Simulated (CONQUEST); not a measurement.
# BaSi₂: 7 runs along one coordinate

System: BaSi₂ (P-3m1, 6 atoms in the cell).
Method: Kohn-Sham DFT of a periodic cell, PBEsol, PseudoDojo NC PBEsol, no spin polarisation (CONQUEST 1.3).

The 7 runs differ only in the geometry, by an even scaling of the cell at fixed fractional positions. The structure derives from a Materials Project entry.

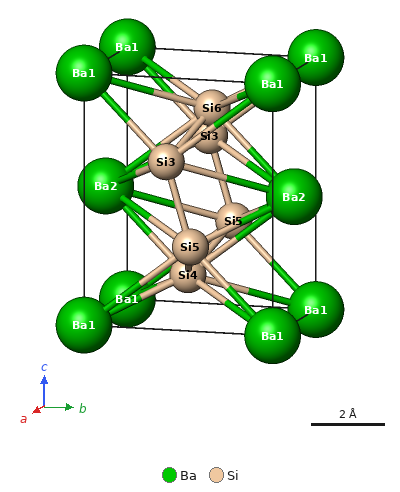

Figure 1. The structure of run 4 (ball-and-stick view of the cell of the calculation, seen slightly off an axis; atoms are numbered from 1 in the order of the input). An atom can appear more than once, as a periodic image.

### Input of run 4
```
IO.Title BaSi2
IO.Coordinates coords.dat
IO.FractionalAtomicCoords T
IO.Iprint 2
IO.Iprint_init 1
General.NumberOfSpecies 2
General.PseudopotentialType hamann
AtomMove.TypeOfRun static
AtomMove.FullStress T
Grid.PointsAlongX 40
Grid.PointsAlongY 60
Grid.PointsAlongZ 72
DM.SolutionMethod diagon
Diag.MPMesh T
Diag.GammaCentred T
Diag.MPMeshX 7
Diag.MPMeshY 5
Diag.MPMeshZ 4
Diag.kT 0.00183747
minE.SCTolerance 1e-6
SC.MaxIters 100
IO.AtomChargeOutput T
%block ChemicalSpeciesLabel
1 137.330 Ba
2 28.090 Si
%endblock
```

Command:
```bash
OMP_NUM_THREADS=1 Conquest
```

Lattice vectors (Å) and fractional positions of run 4:
```
   4.062025    0.000000    0.000000
   0.000000    5.409108    0.000000
   0.000000    0.000000    7.035634
Ba  0.000000  0.000000  0.000000
Ba  0.500000  0.000000  0.500000
Si  0.000000  0.435764  0.666667
Si  0.500000  0.435764  0.166667
Si  0.000000  0.564236  0.333333
Si  0.500000  0.564236  0.833333
```

Run 3 has the same physical settings and fractional positions; its lattice vectors (Å) are:
```
   4.034763    0.000000    0.000000
   0.000000    5.372804    0.000000
   0.000000    0.000000    6.988414
```

### Results, with one run withheld

```csv
run,volume per atom (Å³),"free energy per atom, from the lowest run given (meV)",pressure (GPa)
1,24.219,5.95,2.57
2,24.734,0.00,1.18
3,25.249,?,?
4,25.764,0.16,−1.15
5,26.280,5.56,−2.15
6,26.795,13.91,−3.01
7,27.310,24.91,−3.77
```

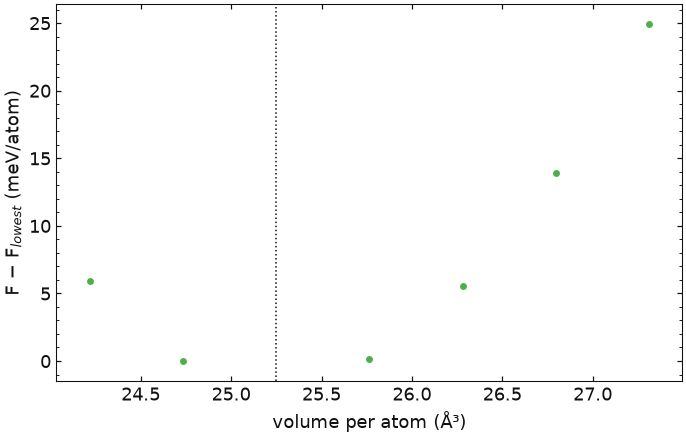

Figure 2. Free energy per atom of the runs given; the dotted line marks run 3.

Fit the runs given and predict run 3.

A cubic polynomial in V^(−2/3) (the Birch–Murnaghan form), fitted to the 6 runs given, misses them by at most 0.03 meV per atom. With x = V^(−2/3) − 0.11450 Å⁻², it reads F = 0.53983 − 2643.6 x + 7.4426e+05 x² + 1.7389e+06 x³ (meV per atom). At run 3 it gives −1.79 meV per atom, and the run itself gives −1.82. The slope of the fit gives a pressure −dF/dV of −0.06 GPa there, and the run prints −0.06 GPa. The fit has its minimum at 25.225 Å³ per atom, where V d²F/dV² gives 57.5 GPa. Cell shape and fractional positions are held, so this is the stiffness under even scaling; the relaxed bulk modulus wasn't computed.

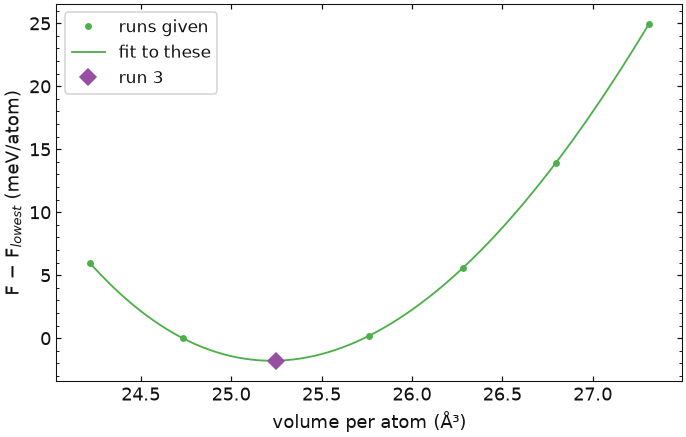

Figure 3. The fit and the withheld run.

### Some lines of the output (run 3)
```
[...]
          DFT Total Energy                 :       -73.167994534531459 Ha
          Free Energy (E-TS)               :       -73.168855609311436 Ha
          DFT Total Energy                 :       -73.168141564205641 Ha
          Free Energy (E-TS)               :       -73.168740372239156 Ha
          DFT Total Energy                 :       -73.168284508215663 Ha
          Free Energy (E-TS)               :       -73.168710377084082 Ha
          DFT Total Energy                 :       -73.168347512127184 Ha
          Free Energy (E-TS)               :       -73.168710216281795 Ha
          DFT Total Energy                 :       -73.168347348201763 Ha
          Free Energy (E-TS)               :       -73.168710373683624 Ha
          DFT Total Energy                 :       -73.168347563721369 Ha
      | Free Energy as E-TS      =       -73.168710373683624 Ha
      |* DFT total energy        =       -73.168347563721369 Ha
    force: Average pressure:     -0.05769875 GPa
```

Notes: With a small basis of atomic orbitals these values can differ much from converged plane-wave results.

Time and hardware: 7 timed runs behind this (PBEsol equation of state) needed 88 s to 1.8 min of wall time each (median 93 s), on one thread of Intel Xeon Platinum 8488C (Sapphire Rapids). The hosts were shared with other jobs.
